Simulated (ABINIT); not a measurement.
## Electronic-structure run of Ta (part 1 of 4)

Ta (Im-3m, 1 atom in the cell), computed with Kohn-Sham DFT of a periodic cell, BP86, spin-orbit coupling, JTH PAW PBE v2.0, no spin polarisation (ABINIT 10.8.3).

The structure derives from an entry of the Crystallography Open Database.

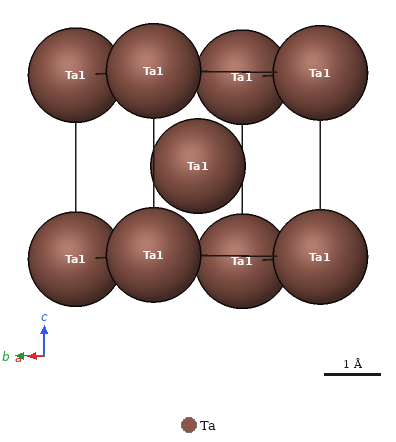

Fig. 1: The structure (spheres-only view of the cell 2 times as large as that of the calculation, set on its symmetry axes, seen at an oblique angle; atoms are numbered from 1 in the order of the input).

### Input
```
# Datasets: ground state, then fixed potential
ndtset 2

# Pseudopotentials
pp_dirpath "./"
pseudos "Ta.GGA_PBE-JTH.xml"

# Structure
acell 2.8601008575 2.8601008575 2.8601008575 Angstrom
rprim
    -0.5773502692     0.5773502692     0.5773502692
     0.5773502692    -0.5773502692     0.5773502692
     0.5773502692     0.5773502692    -0.5773502692
ntypat 1
znucl 73
natom 1
typat 1
xcart
     0.0000000000     0.0000000000     0.0000000000 Angstrom

# Plane-wave basis
ecut 19.0
pawecutdg 38.0

# Exchange and correlation
ixc -106132

# Bands and occupations
occopt 3
tsmear 0.05 eV

# Spin
nspinor 2
nspden 1
pawspnorb 1

# SCF cycle
nstep 100

# Output
iomode 3
prtwf 0
prteig 0
prtebands 0
enunit 1
prtden1 1
prtvha1 1
prtvclmb1 1
prtpot1 1

# Dataset 1
kptopt1 4
ngkpt1 11 11 11
nshiftk1 1
shiftk1 0.0 0.0 0.0
nband1 22
tolvrs1 1.0e-9

# Dataset 2: bands along G-H-N-G-P-H
iscf2 -2
getden2 1
nband2 34
nbdbuf2 8
tolwfr2 1.0e-11
kptopt2 -5
ndivsm2 5
prteig2 1
kptbounds2
     0.0000000000     0.0000000000     0.0000000000
     0.5000000000    -0.5000000000     0.5000000000
     0.0000000000     0.0000000000     0.5000000000
     0.0000000000     0.0000000000     0.0000000000
     0.2500000000     0.2500000000     0.2500000000
     0.5000000000    -0.5000000000     0.5000000000
```

Command:
```bash
abinit run.abi > log 2>&1
```

### Log
```
.Version 10.8.3 of ABINIT
 DATASET    1 : space group I4 3 2 (#211); Bravais cI (body-center cubic)
================================================================================
 Values of the parameters that define the memory need for DATASET  1.
     intxc =       0    ionmov =       0      iscf =      17    lmnmax =      18
     lnmax =       6     mgfft =      24  mpssoang =       3    mqgrid =    3001
     natom =       1  nloc_mem =       2    nspden =       1   nspinor =       2
    nsppol =       1      nsym =      24    n1xccc =       1    ntypat =       1
    occopt =       3   xclevel =       2
       mpw =         490          nfft =       13824          nkpt =          66
 PAW method is used; the additional fine FFT grid is defined by:
   mgfftf=        30    nfftf =     27000
================================================================================
================================================================================

 DATASET    2 : space group I4 3 2 (#211); Bravais cI (body-center cubic)
================================================================================
 Values of the parameters that define the memory need for DATASET  2.
     intxc =       0    ionmov =       0      iscf =      -2    lmnmax =      18
     lnmax =       6     mgfft =      24  mpssoang =       3    mqgrid =    3001
     natom =       1  nloc_mem =       2    nspden =       1   nspinor =       2
    nsppol =       1      nsym =      24    n1xccc =       1    ntypat =       1
    occopt =       3   xclevel =       2
       mpw =         490          nfft =       13824          nkpt =          30
 PAW method is used; the additional fine FFT grid is defined by:
   mgfftf=        30    nfftf =     27000
================================================================================
================================================================================

--------------------------------------------------------------------------------
------------- Echo of variables that govern the present computation ------------
--------------------------------------------------------------------------------
 -outvars: echo values of preprocessed input variables --------
            acell      5.4048073131E+00  5.4048073131E+00  5.4048073131E+00 Bohr
              amu      1.80947900E+02
             ecut      1.90000000E+01 Hartree
           enunit           1
           getden1          0
           getden2          1
             iscf1         17
             iscf2         -2
                       outvar_i_n : Printing only first  50 k-points.
              ixc     -106132
           jdtset        1    2
                       outvar_i_n : Printing only first  50 k-points.
           kptopt1          4
           kptopt2         -5
         kptrlatt       11    0    0      0   11    0      0    0   11
          kptrlen1     5.94528804E+01
          kptrlen2     3.00000000E+01
            natom           1
            nband1         22
            nband2         34
           nbdbuf1          0
           nbdbuf2          8
           ndtset           2
           ndivsm1          0
           ndivsm2          5
            ngfft          24      24      24
          ngfftdg          30      30      30
             nkpt1         66
             nkpt2         30
          nspinor           2
            nstep         100
             nsym          24
           ntypat           1
                       prtocc : prtvol=0, do not print more k-points.
           occopt           3
        pawcpxocc           2
        pawecutdg      3.80000000E+01 Hartree
        pawspnorb           1
         pawxcdev           0
        prtebands           0
           prteig1          0
           prteig2          1
           prtpot1          1
           prtpot2          0
         prtvclmb1          1
         prtvclmb2          0
           prtvha1          1
           prtvha2          0
            prtwf           0
            rprim     -5.7735026920E-01  5.7735026920E-01  5.7735026920E-01
                       5.7735026920E-01 -5.7735026920E-01  5.7735026920E-01
                       5.7735026920E-01  5.7735026920E-01 -5.7735026920E-01
           shiftk1     0.00000000E+00  0.00000000E+00  0.00000000E+00
           shiftk2     5.00000000E-01  5.00000000E-01  5.00000000E-01
          spgroup         211
           tolvrs1     1.00000000E-09
           tolvrs2     0.00000000E+00
           tolwfr1     0.00000000E+00
           tolwfr2     1.00000000E-11
           tsmear      1.83746611E-03 Hartree
            typat      1
           useylm           1
                       outvars : Printing only first  50 k-points.
            znucl       73.00000

================================================================================

 chkinp: Checking input parameters for consistency, jdtset=   1.

 chkinp: Checking input parameters for consistency, jdtset=   2.

================================================================================
== DATASET  1 ==================================================================

--- !DatasetInfo
iteration_state: {dtset: 1, }
dimensions: {natom: 1, nkpt: 66, mband: 22, nsppol: 1, nspinor: 2, nspden: 1, mpw: 490, }
cutoff_energies: {ecut:  19.0, pawecutdg:  38.0, }
electrons: {nelect:   1.30000000E+01, charge:   0.00000000E+00, occopt:   3.00000000E+00, tsmear:   1.83746611E-03, }
meta: {optdriver: 0, ionmov: 0, optcell: 0, iscf: 17, paral_kgb: 0, }
...

 Real(R)+Recip(G) space primitive vectors, cartesian coordinates (Bohr,Bohr^-1):
 R(1)= -3.1204670  3.1204670  3.1204670  G(1)=  0.0000000  0.1602324  0.1602324
 R(2)=  3.1204670 -3.1204670  3.1204670  G(2)=  0.1602324  0.0000000  0.1602324
 R(3)=  3.1204670  3.1204670 -3.1204670  G(3)=  0.1602324  0.1602324  0.0000000
 Unit cell volume ucvol=  1.2153987E+02 bohr^3
 Angles (23,13,12)=  1.09471221E+02  1.09471221E+02  1.09471221E+02 degrees

 Coarse grid specifications (used for wave-functions):

 getcut: wavevector=  0.0000  0.0000  0.0000  ngfft=  24  24  24
         ecut(hartree)=     19.000   => boxcut(ratio)=   2.26302

 getcut : COMMENT -
  Note that boxcut > 2.2 ; recall that boxcut=Gcut(box)/Gcut(sphere) = 2
  is sufficient for exact treatment of convolution.
  Such a large boxcut is a waste : you could raise ecut
  e.g. ecut=   24.326062 Hartrees makes boxcut=2

 Fine grid specifications (used for densities):

 getcut: wavevector=  0.0000  0.0000  0.0000  ngfft=  30  30  30
         ecut(hartree)=     38.000   => boxcut(ratio)=   2.00025

--- Pseudopotential description ------------------------------------------------
- pspini: atom type   1  psp file is ./Ta.GGA_PBE-JTH.xml
 Pseudopotential format is: paw10
 basis_size (lnmax)=  6 (lmn_size= 18), orbitals=   0   0   1   1   2   2
 Spheres core radius: rc_sph= 2.41973345
 Shapefunction is SIN type: shapef(r)=[sin(pi*r/rshp)/(pi*r/rshp)]**2
 Radius for shape functions =  2.11065461
 Compensation charge density is not taken into account in XC energy/potential

   9.99818744E+02                                ecore*ucvol(ha*bohr**3)
--------------------------------------------------------------------------------

================================================================================

--- !BeginCycle
iteration_state: {dtset: 1, }
solver: {iscf: 17, nstep: 100, nline: 4, wfoptalg: 10, }
tolerances: {tolvrs: 1.00E-09, }
...

     iter   Etot(hartree)      deltaE(h)  residm     nres2
 ETOT  1  -57.086352401129    -5.709E+01 1.777E+01 4.017E+00
 ETOT  2  -59.102909059939    -2.017E+00 1.175E-01 3.904E+00
 ETOT  3  -59.085256517267     1.765E-02 9.832E-02 1.098E+00
 ETOT  4  -59.078294627879     6.962E-03 3.546E-02 1.630E-02
 ETOT  5  -59.078719222026    -4.246E-04 8.724E-03 1.377E-02
 ETOT  6  -59.078621634723     9.759E-05 2.948E-03 3.284E-05
 ETOT  7  -59.078629051994    -7.417E-06 1.472E-03 4.284E-04
 ETOT  8  -59.078626356081     2.696E-06 1.317E-03 2.880E-06
 ETOT  9  -59.078626514778    -1.587E-07 9.899E-04 4.161E-07
 ETOT 10  -59.078626512121     2.657E-09 4.645E-04 3.085E-08
 ETOT 11  -59.078626512098     2.254E-11 7.602E-04 6.282E-10

 At SCF step   11       nres2   =  6.28E-10 < tolvrs=  1.00E-09 =>converged.

 Cartesian components of stress tensor (hartree/bohr^3)
  sigma(1 1)= -7.06991011E-05  sigma(3 2)=  0.00000000E+00
  sigma(2 2)= -7.06991011E-05  sigma(3 1)=  0.00000000E+00
  sigma(3 3)= -7.06991011E-05  sigma(2 1)=  0.00000000E+00

--- !ResultsGS
iteration_state: {dtset: 1, }
comment   : Summary of ground state results
lattice_vectors:
- [ -3.1204670,   3.1204670,   3.1204670, ]
- [  3.1204670,  -3.1204670,   3.1204670, ]
- [  3.1204670,   3.1204670,  -3.1204670, ]
lattice_lengths: [   5.40481,    5.40481,    5.40481, ]
lattice_angles: [109.471, 109.471, 109.471, ] # degrees, (23, 13, 12)
lattice_volume:   1.2153987E+02
convergence: {deltae:  2.254E-11, res2:  6.282E-10, residm:  7.602E-04, diffor: null, }
etotal    :  -5.90786265E+01
entropy   :   0.00000000E+00
fermie    :   3.68315094E-02
cartesian_stress_tensor: # hartree/bohr^3
- [ -7.06991011E-05,   0.00000000E+00,   0.00000000E+00, ]
- [  0.00000000E+00,  -7.06991011E-05,   0.00000000E+00, ]
- [  0.00000000E+00,   0.00000000E+00,  -7.06991011E-05, ]
pressure_GPa:   2.0800E+00
xred      :
- [  0.0000E+00,   0.0000E+00,   0.0000E+00, Ta]
cartesian_forces: # hartree/bohr
- [ -0.00000000E+00,  -0.00000000E+00,  -0.00000000E+00, ]
force_length_stats: {min:   0.00000000E+00, max:   0.00000000E+00, mean:   0.00000000E+00, }
...

 Integrated electronic density in atomic spheres:
 ------------------------------------------------
 Atom  Sphere_radius  Integrated_density
    1        2.41973         10.69176474

================================================================================

 ----iterations are completed or convergence reached----

 Mean square residual over all n,k,spin=   16.089E-07; max=  76.023E-05
 reduced coordinates (array xred) for    1 atoms
       0.000000000000      0.000000000000      0.000000000000
 rms dE/dt=  0.0000E+00; max dE/dt=  0.0000E+00; dE/dt below (all hartree)
    1       0.000000000000      0.000000000000      0.000000000000

 cartesian coordinates (angstrom) at end:
    1      0.00000000000000     0.00000000000000     0.00000000000000

 cartesian forces (hartree/bohr) at end:
    1     -0.00000000000000    -0.00000000000000    -0.00000000000000
 frms,max,avg= 0.0000000E+00 0.0000000E+00   0.000E+00  0.000E+00  0.000E+00 h/b

 cartesian forces (eV/Angstrom) at end:
    1     -0.00000000000000    -0.00000000000000    -0.00000000000000
 frms,max,avg= 0.0000000E+00 0.0000000E+00   0.000E+00  0.000E+00  0.000E+00 e/A
 length scales=  5.404807313149  5.404807313149  5.404807313149 bohr
              =  2.860100857500  2.860100857500  2.860100857500 angstroms
 Fermi (or HOMO) energy (eV) =   1.00224   Average Vxc (eV)= -12.55860
 Eigenvalues (   eV  ) for nkpt=  66  k points:
 kpt#   1, nband= 22, wtk=  0.00075, kpt=  0.0000  0.0000  0.0000 (reduced coord)
 -66.19507  -66.19507  -37.60413  -37.60413  -29.52914  -29.52914  -29.52914  -29.52914
  -6.84066   -6.84066    1.54405    1.54405    1.54405    1.54405    1.96623    1.96623
   5.01256    5.01256    5.01256    5.01256   16.11668   16.11668
 prteigrs : prtvol=0 or 1, do not print more k-points.

--- !EnergyTerms
iteration_state     : {dtset: 1, }
comment             : Components of total free energy in Hartree
kinetic             :  6.06361235034937E+00
hartree             :  7.82949746887679E+00
xc                  : -8.22979181144952E+00
Ewald energy        : -4.92739116772244E+01
psp_core            :  8.22626164472555E+00
local_psp           : -7.40073013897437E+00
PAW spherical_terms : -1.62932415929572E+01
internal            : -5.90783037566538E+01
'-kT*entropy'       : -2.86974783451680E-04
total_energy        : -5.90785907314372E+01
total_energy_eV     : -1.60761035126137E+03
...

--- !EnergyTermsDC
iteration_state     : {dtset: 1, }
comment             : '"Double-counting" decomposition of free energy'
band_energy         : -1.22766392373427E+01
Ewald energy        : -4.92739116772244E+01
psp_core            :  8.22626164472555E+00
xc_dc               : -1.20107425792959E+01
PAW spherical_terms :  6.25669231182258E+00
internal            : -5.90783395373149E+01
'-kT*entropy'       : -2.86974783451680E-04
total_energy_dc     : -5.90786265120983E+01
total_energy_dc_eV  : -1.60761132490276E+03
...

--- !EnergyTermsWithPAWCore
iteration_state     : {dtset: 1, }
comment             : 'Components of total free energy, including PAW core contributions'
Total energy        : -1.56068748364709E+04
Total energy DC     : -1.56068748722515E+04
Total energy (eV)   : -4.24684699267890E+05
Total energy DC (eV): -4.24684700241531E+05
...

 Cartesian components of stress tensor (hartree/bohr^3)
  sigma(1 1)= -7.06991011E-05  sigma(3 2)=  0.00000000E+00
  sigma(2 2)= -7.06991011E-05  sigma(3 1)=  0.00000000E+00
  sigma(3 3)= -7.06991011E-05  sigma(2 1)=  0.00000000E+00

-Cartesian components of stress tensor (GPa)         [Pressure=  2.0800E+00 GPa]
- sigma(1 1)= -2.08003937E+00  sigma(3 2)=  0.00000000E+00
- sigma(2 2)= -2.08003937E+00  sigma(3 1)=  0.00000000E+00
- sigma(3 3)= -2.08003937E+00  sigma(2 1)=  0.00000000E+00

================================================================================
== DATASET  2 ==================================================================
```

Run time: the BP86 band structure with spin-orbit coupling behind this needed 54 s (wall time) on one thread of Arm Neoverse V2. The host was shared with other jobs, which can slow a run.
